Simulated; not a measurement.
# A series of single points on H

System: H (I4/mmm, 2 atoms in the cell).
Method: DFT r2SCAN, scalar-relativistic, plane waves, PAW, no spin polarisation.

The 9 runs differ only in the geometry, by a strain of the cell at fixed fractional positions. Against run 5, the strain is εxx = η and εyy = η. The structure derives from a Materials Project entry.

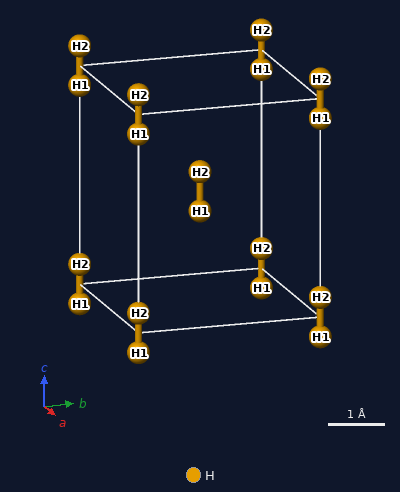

Figure 1. The structure of run 5 (ball-and-stick view of the cell 2 times as large as that of the calculation, set on its symmetry axes, seen slightly off an axis; atoms are numbered from 1 in the order of the input).

## Input of run 5
```yaml
crystal:
  lattice:
    - [-1.7338228317, 1.7338228317, 2.05847399]
    - [1.7338228317, -1.7338228317, 2.05847399]
    - [1.7338228317, 1.7338228317, -2.05847399]
  atoms:
    - { symbol: H, position: [0.90986229, 0.90986229, 0.0] }
    - { symbol: H, position: [0.09013771, 0.09013771, 0.0] }
basis:
  ecutwfc: 500
kpoints:
  mp_grid: { grid: [10, 10, 10] }
hamiltonian:
  xc: r2scan
scf:
  occupations: { method: gaussian, width: 0.05 }
output:
  forces: true
  stress: true
  eigenvalues: true
```

Command:
```bash
dft run input.yaml --threads 1 --pin off --max-ram 1228MiB --backend cpu --events-out ev --progress --plain --runs-dir out
```

Run 8 differs from it as follows:
```diff
-    - [-1.7338228317, 1.7338228317, 2.05847399]
-    - [1.7338228317, -1.7338228317, 2.05847399]
-    - [1.7338228317, 1.7338228317, -2.05847399]
+    - [-1.8395437361, 1.8395437361, 2.05847399]
+    - [1.8395437361, -1.8395437361, 2.05847399]
+    - [1.8395437361, 1.8395437361, -2.05847399]
```

## Results, with one run withheld

| run | strain parameter η (%) | free energy per atom, from the lowest run given (meV) | pressure (GPa) | gap on the mesh (eV) |
| --- | --- | --- | --- | --- |
| 1 | −12.1951 | 7.22 | 0.68 | 9.39 |
| 2 | −9.7561 | 5.13 | 0.51 | 9.44 |
| 3 | −7.3171 | 3.57 | 0.38 | 9.51 |
| 4 | −4.8780 | 2.41 | 0.28 | 9.58 |
| 5 | 0.0000 | 0.93 | 0.15 | 9.73 |
| 6 | 2.4390 | 0.50 | 0.10 | 9.82 |
| 7 | 4.8780 | 0.20 | 0.07 | 9.90 |
| 8 | 6.0976 | ? | ? | ? |
| 9 | 7.3171 | 0.00 | 0.04 | 9.98 |

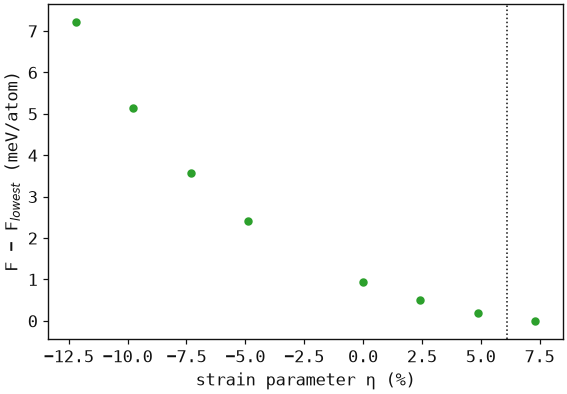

Figure 2. Free energy per atom of the runs given; the dotted line marks run 8.

Fit the runs given and predict run 8.

A cubic polynomial in the coordinate, fitted to the 8 runs given, misses them by at most 0.03 meV per atom. With x = η + 2.4390, it reads F = 1.5238 − 0.29615 x + 0.021768 x² − 0.00077392 x³ (meV per atom). At run 8 it gives 0.10 meV per atom, and the run itself gives 0.09. The fit has no minimum inside this range. The gap on the mesh goes, without turning, from 9.39 eV in run 1 to 9.98 eV in run 9; run 8 has 9.94 eV. These are gaps of this functional on this mesh, which can miss the band edges; they aren't the measured gap.

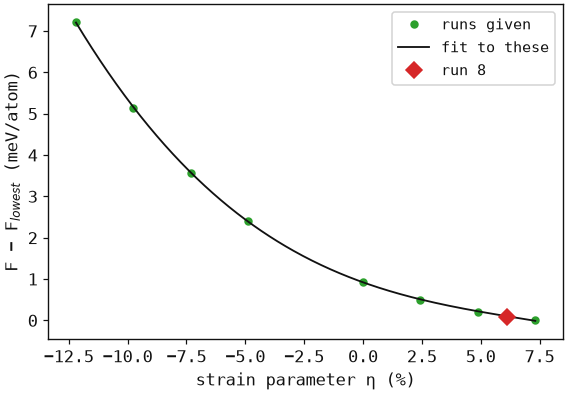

Figure 3. The fit and the withheld run.

## Output, shortened to warnings, some set-up lines, iterations and results (run 8)
```
Basis set: ecut = 500 eV, 723 PW (Γ), exchange–correlation on 100×100×100 points (64 copies of the dense FFT grid, shifted against one another)
Symmetry: 16 space group operations
k-points: 102 of 1000
Initial density: superposition of atomic densities (neutral atoms: chi_scale 0, normalization atom), corrected by the library's trained network
[...]
SCF iter   1: F=—  HF=-31.942149 eV  |F-HF|=—  |Δ(HF+E_count)|=         —  Δρ=1.48e-3  dr2=3.51e-4  dr2_τ=1.26e-2  ethr=1.77e-3  ⟨swp⟩=3.5  Hψ=4596  notcnv=0
SCF iter   2: F=—  HF=-31.886395 eV  |F-HF|=—  |Δ(HF+E_count)|=   5.58e-2  Δρ=6.70e-4  dr2=5.96e-5  dr2_τ=8.66e-6  ethr=1.76e-5  ⟨swp⟩=2.8  Hψ=1941  notcnv=0
SCF iter   3: F=—  HF=-31.886325 eV  |F-HF|=—  |Δ(HF+E_count)|=   7.05e-5  Δρ=6.29e-5  dr2=4.71e-7  dr2_τ=1.67e-7  ethr=2.98e-6  ⟨swp⟩=2.0  Hψ=1020  notcnv=0
SCF iter   4: F=-31.886332 eV  HF=-31.886332 eV  |F-HF|=5.53e-8  |Δ(HF+E_count)|=   7.01e-6  Δρ=9.09e-6  dr2=1.43e-8  dr2_τ=2.59e-9  ethr=2.36e-8  ⟨swp⟩=2.0  Hψ=939  notcnv=0
SCF iter   5: F=-31.886332 eV  HF=-31.886332 eV  |F-HF|=1.70e-9  |Δ(HF+E_count)|=   7.09e-8  Δρ=1.48e-6  dr2=4.39e-10  dr2_τ=2.62e-11  ethr=7.14e-10  ⟨swp⟩=2.0  Hψ=612  …
SCF iter   6: F=-31.886332 eV  HF=-31.886332 eV  |F-HF|=3.59e-10  |Δ(HF+E_count)|=   1.58e-9  Δρ=2.92e-7  dr2=1.49e-11  dr2_τ=1.63e-12  ethr=2.19e-11  ⟨swp⟩=1.0  Hψ=1326  …
SCF 1 converged in 6 iterations: F = -31.886332 eV  dr2 = 1.49e-11
SCF converged after 6 iterations
Free energy (F): -31.886332 eV
Harris-Foulkes:  -31.886332 eV  (|F-HF|=3.59e-10)
Internal energy: -31.886332 eV  (E = F + TS)
E sigma→0 (E₀):  -31.886332 eV
Fermi energy:    -3.889938 eV
--- Per-component energies (eV) ---
  E_band       = -19.116017
  E_kinetic    = 27.072799
  E_local      = -47.475967  (includes V_loc(G=0)·N_el)
  E_nonlocal   = 3.431063
  E_hartree    = 11.509118
  E_xc         = -17.790130
  E_vxc        = -25.039063  (∫ρ·V_xc dr)
  E_paw        = -1.173923  (= ΣΔE_a)
  E_vpaw       = -1.531732  (= ΣTr[D̂ρ^β])
  E_aug_tail   = -0.000920  (compensation charges beyond the density's cutoff)
  E_vtau       = 1.409554  (kinetic-family band-sum trace: ∫τ·v_τ [+ j·A + Jᵃ·Aᵃ] dr)
  E_ewald      = -7.458372
  E_smearing   = -0.000000  (= −TS)
  E_closure    = 0.000000  (closes the sum)
  Σ components = -31.886332   (vs F -31.886332, Δ=0.00e0)
--- Forces (eV/Å), atoms counted from 1 ---
  atom   1  H     -0.00000000     0.00000000     0.00943836
  atom   2  H     -0.00000000     0.00000000    -0.00943836
  max |Σ_I F_I| component: 1.63e-19 eV/Å
--- Stress (GPa, compression-positive) ---
        0.048860       0.000000       0.000000
        0.000000       0.048860      -0.000000
        0.000000       0.000000       0.058884
  P = ⅓ Tr σ = 0.0522 GPa (0.522 kbar)
```

Timing: 9 timed runs behind this (r2SCAN single point; inputs of 2 atoms) took 2 to 2.7 s of wall time each (median 2.2 s), on one thread (processor not recorded). The program was a development build.
